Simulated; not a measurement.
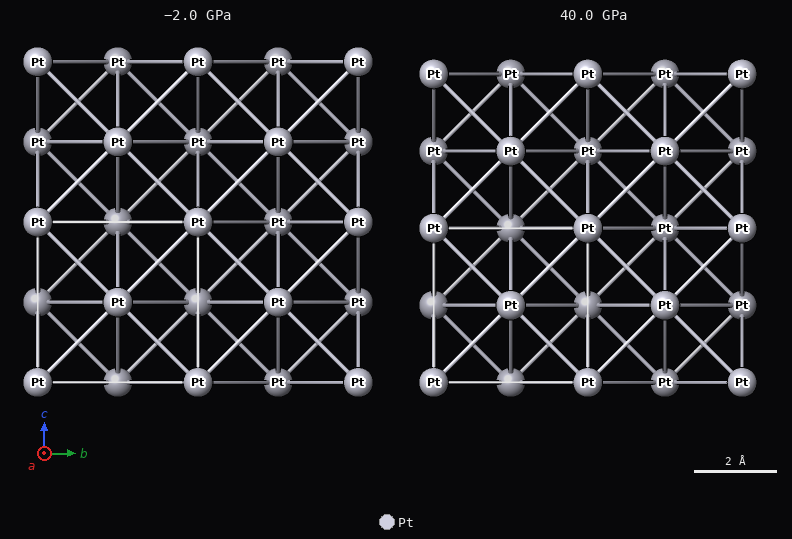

A crystal of Pt (set up in Fm-3m), relaxed (cell and atoms) at several target pressures. The picture shows the first and the last member. A ball-and-stick model of the conventional cell (4 times the calculation's cell), repeated 1 × 2 × 2 with one cell outlined, seen along the a axis. Lengths and directions refer to the drawn axes.

Computed with an electronic-structure code: DFT r2SCAN, scalar-relativistic, plane waves, PAW. (plane-wave cutoff 500 eV; k-point mesh 18 × 18 × 18; occupations gaussian; smearing width 0.1 eV; no spin polarisation; cell and atoms relaxed; force threshold 0.008 eV/Å)

```tsv
pressure (GPa)	volume (Å³/atom)	a (Å)
−2.0	15.408	3.950
0.0	15.293	3.940
2.0	15.183	3.931
5.0	?	?
10.0	14.787	3.896
20.0	14.370	3.859
40.0	13.705	3.799
```

Question: One row is withheld. What does the calculation give there?

Answer: Murnaghan's form V = V₀(1 + B′P/B₀)^(−1/B′), with V₀ = 15.293 Å³ from the row at zero pressure, fits the other rows with B₀ = 273 GPa and B′ = 5.06 (largest miss 0.001 Å³). At 5.0 GPa it gives 15.293 × (1 + 5.06 × 5.0/273)^(−1/5.06) = 15.027 Å³ per atom. The calculation gives 15.027 Å³/atom (a = 3.917 Å). The estimate is right to the digits shown. From the first member to the last: Pt–Pt 2.793 → 2.686 Å.

The whole series:

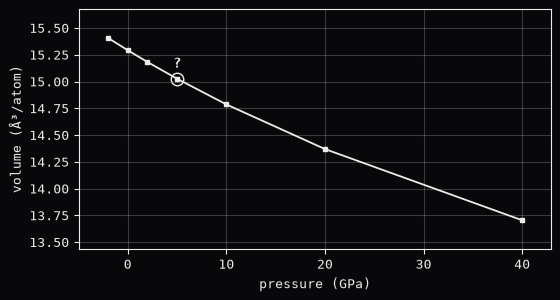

Run times: 7 of the runs behind this took 5.9 to 14 s of wall time each (median 7.5 s), on 1 to 2 threads of AMD EPYC 9R45 (Zen 5) or Intel Xeon Platinum 8488C (Sapphire Rapids). For example: r2SCAN cell relaxation, 14 s on 2 threads. Launch command of the longest: `dft run input.yaml --threads 2 --pin off --max-ram 5120MiB --backend cpu --events-out ev --progress --plain --runs-dir out`. The hosts were shared, and the program was a development build.
